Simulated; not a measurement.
Consider Ag3Au.

```cif
data_structure
_symmetry_space_group_name_H-M 'P 1'
_symmetry_Int_Tables_number 1
_cell_length_a 4.0235
_cell_length_b 4.0235
_cell_length_c 4.0235
_cell_angle_alpha 90.000
_cell_angle_beta 90.000
_cell_angle_gamma 90.000
_cell_volume 65.14
loop_
_atom_site_label
_atom_site_type_symbol
_atom_site_fract_x
_atom_site_fract_y
_atom_site_fract_z
_atom_site_occupancy
Ag1 Ag 0.50000 0.00000 0.50000 1
Ag2 Ag 0.00000 0.50000 0.50000 1
Ag3 Ag 0.50000 0.50000 0.00000 1
Au1 Au 0.00000 0.00000 0.00000 1
```

Space group Pm-3m; a structure from a database of computed crystals, not necessarily the ambient phase; changed on purpose from its base cell (volume × 0.94); computed pressure about 8 GPa in this cell.

Level of theory: DFT r2SCAN, scalar-relativistic, plane waves, PAW.

**Predict the valence pseudo-density and electron localisation function between the atoms.**

Ag–Ag (2.85 Å): ρ at the midpoint is about 0.22 e/Å³; the ELF is about 0.15 at the midpoint; no localised pair shows between them.
Ag–Au (2.85 Å): the density is about 0.27 e/Å³ at the midpoint; the ELF is about 0.20 at the midpoint; no shared electron pair shows on this line.

**Metal or insulator at this level of theory?**

It has no gap at the Fermi level in this calculation.

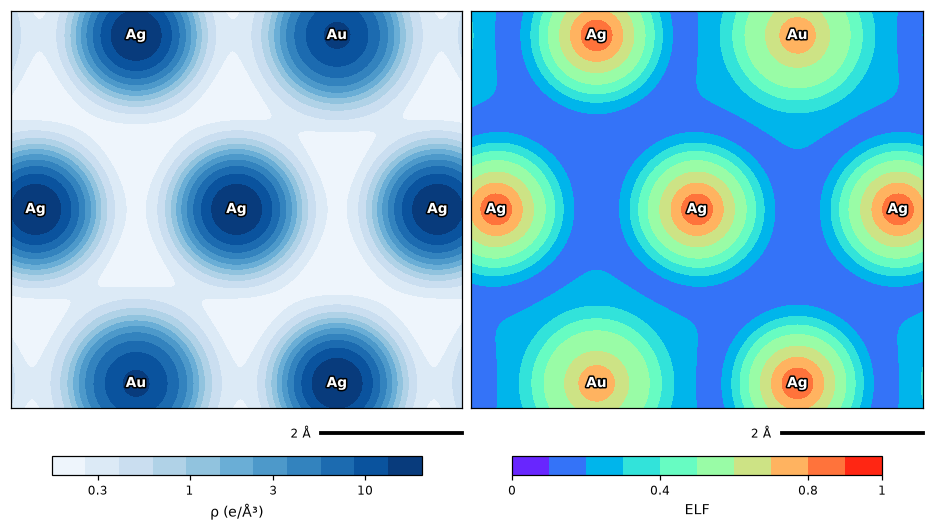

Computed valence pseudo-density and electron localisation function on the (111) plane of the conventional cell, in this order. 

In a PAW calculation such maps are meaningful between the atoms, not at the nuclei.

The r2SCAN single point behind this (4 atoms in its input) took 29 s of wall time on one thread (processor not recorded). The command was `dft run input.yaml --threads 1 --pin off --max-ram 2560MiB --backend cpu --events-out ev --progress --plain --runs-dir out`. The program was a development build.
